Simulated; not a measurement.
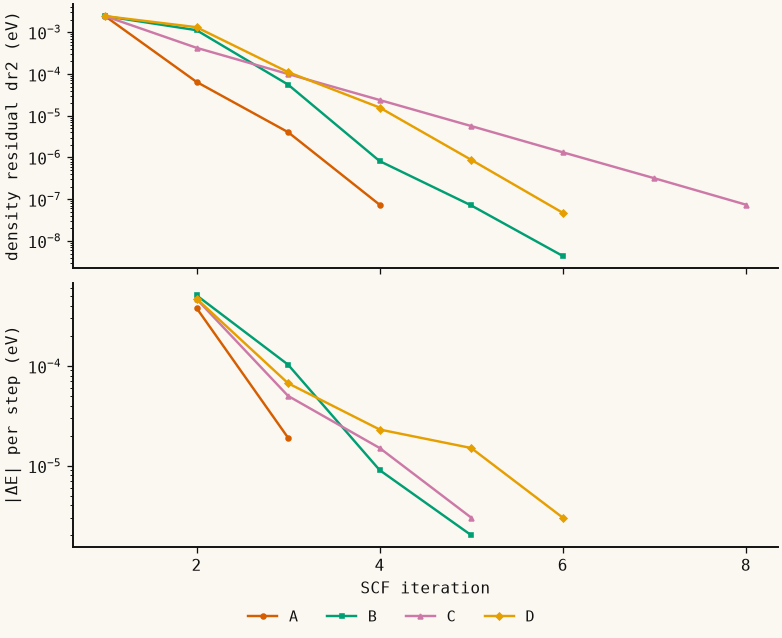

Several SCF runs on one cell, each with SCF settings of its own.
- system: Ca (P6_3/mmc, 2 atoms in the cell)
- method: DFT, PBE, PAW, plane waves, scalar-relativistic; cutoff 420 eV, 8×8×4 k-mesh, Fermi–Dirac smearing of 0.1 eV
All start from atomic densities corrected by a trained network.

A: Broyden, beta 0.7, history 8, no preconditioner
B: default SCF settings
C: linear mixing, beta 1.0, Kerker
D: Broyden, beta 0.3, preconditioner ldos

### How did each run end?

Run A converged in 4 iterations. Run B converged in 6 iterations. Run D converged in 6 iterations. Run C converged in 8 iterations.

### Which is quickest by iteration count?

Run A (Broyden, beta 0.7, history 8, no preconditioner), with 4 against 6 for the next.

The converged runs agree in energy within 1 meV per atom.

Timing: 4 timed runs behind this (inputs of 2 atoms) took 0.89 to 1 s of wall time each, on 2 threads of Arm Neoverse V1. The hosts were shared with other jobs. The program was a development build.
